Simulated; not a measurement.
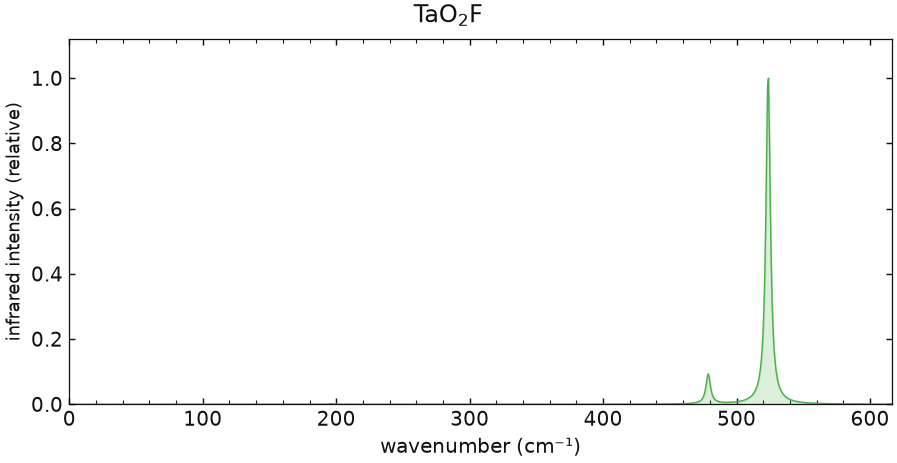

**Figure.** Infrared spectrum of the zone-centre phonons for TaO₂F, space group P4/mmm (No. 123). Lines are broadened by Lorentzians of 4 cm⁻¹ full width; the spectrum is scaled to its strongest line. These are zero-field (TO) frequencies; inactive modes don't show. Modes with imaginary frequency are left out of the spectrum.

Four modes are imaginary, the softest at 177.1i cm⁻¹, so the structure is dynamically unstable. The strongest infrared line is at 523.7 cm⁻¹, followed by 478.8 (9 % of it).

Computed with an electronic-structure code: perturbation theory at the zone centre of a relaxed insulator, optical modes (intensities summed over a level), dielectric tensors and Born charges, a negative frequency is imaginary, spin-unpolarised plane waves. Level: PBEsol.

| setting | value |
| --- | --- |
| periodic directions | 3 |
| potentials | PAW |
| wave cutoff | 420 eV |
| k mesh | 6×6×6 |

The given structure:
```
CELL_PARAMETERS angstrom
3.85795 0.00000 0.00000
0.00000 3.85795 0.00000
0.00000 0.00000 4.06074
ATOMIC_POSITIONS crystal
Ta 0.00000 0.00000 0.00000
O 0.00000 0.50000 0.00000
O 0.50000 0.00000 0.00000
F 0.00000 0.00000 0.50000
```

Keep in mind: response not fully shown to be converged on the k mesh.

Cost: the PBEsol phonon run behind this took 40 s (wall time) on 2 threads of Intel Xeon 6975P-C (Granite Rapids). Command: `dft run input.yaml --threads 2 --pin off --max-ram 2211MiB --backend cpu --events-out ev --progress --plain --runs-dir out`. The host was shared, so the time is rough. The program was a development build.
